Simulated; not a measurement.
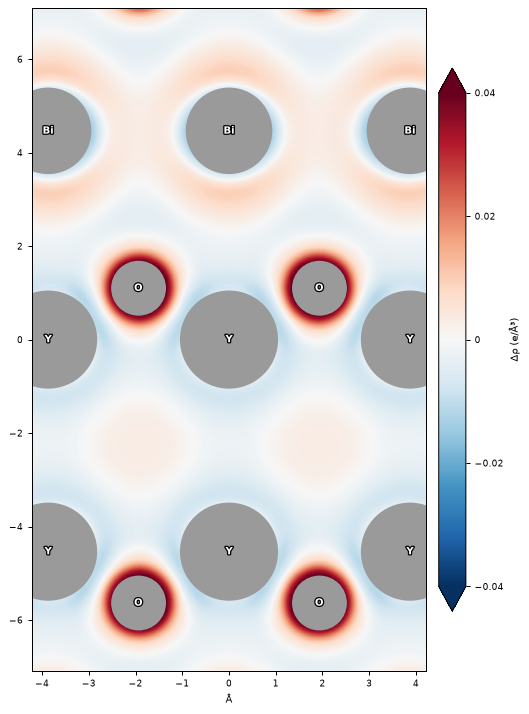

Y2BiO2: difference of two self-consistent densities at the same geometry, ρ(r2SCAN) − ρ(LDA), on the (010) plane of the conventional cell. Grey discs cover the cores, where the PAW densities can't be compared. Cores are masked to 1.0 Å (Y), 0.9 Å (Bi) and 0.6 Å (O).

Space group I4/mmm; not relaxed (largest force 0.5 eV/Å). Spin-orbit coupling, left out here, splits and shifts the levels of such heavy elements, by tenths of an eV up to several eV. The cell comes from a database of computed structures, not from a measurement.

Both runs: unnamed code, scalar-relativistic, plane waves and PAW, same cutoff, k-points and PAW files (made with PBE).

```
Y Bi O
1.0
     3.87122    0.00000    0.00000
     0.00000    3.87122    0.00000
     0.00000    0.00000   13.47262
Y Bi O
4 2 4
Direct
  0.50000 0.50000 0.16842
  0.00000 0.00000 0.66842
  0.00000 0.00000 0.33158
  0.50000 0.50000 0.83158
  0.00000 0.00000 0.00000
  0.50000 0.50000 0.50000
  0.00000 0.50000 0.25000
  0.50000 0.00000 0.75000
  0.50000 0.00000 0.25000
  0.00000 0.50000 0.75000
```

### How does the change of level move the electrons?

Against LDA, and outside the masked cores, the largest gain lies at the edge of the masked core of O, and the largest loss, 0.013 e/Å³, lies 1.2 Å from an yttrium nucleus and 1.4 Å from an oxygen one.
Bader charges are Y +1.96, Bi −1.14 and O −1.39 e with LDA and Y +2.08, Bi −1.28 and O −1.44 e with r2SCAN.
At this volume the pressure is −5 GPa with LDA and 0 GPa with r2SCAN.

Of two timed runs behind this (inputs of 5 atoms), the shorter needed 68 s of wall time and the longer 74 s, on 2 threads of Intel Xeon at 2.5 GHz (Skylake/Cascade Lake). Launch command: `dft run input.yaml --threads 2 --pin off --max-ram 4096MiB --backend cpu --events-out ev --progress --plain --runs-dir out`. The hosts were shared, and the program was a development build.
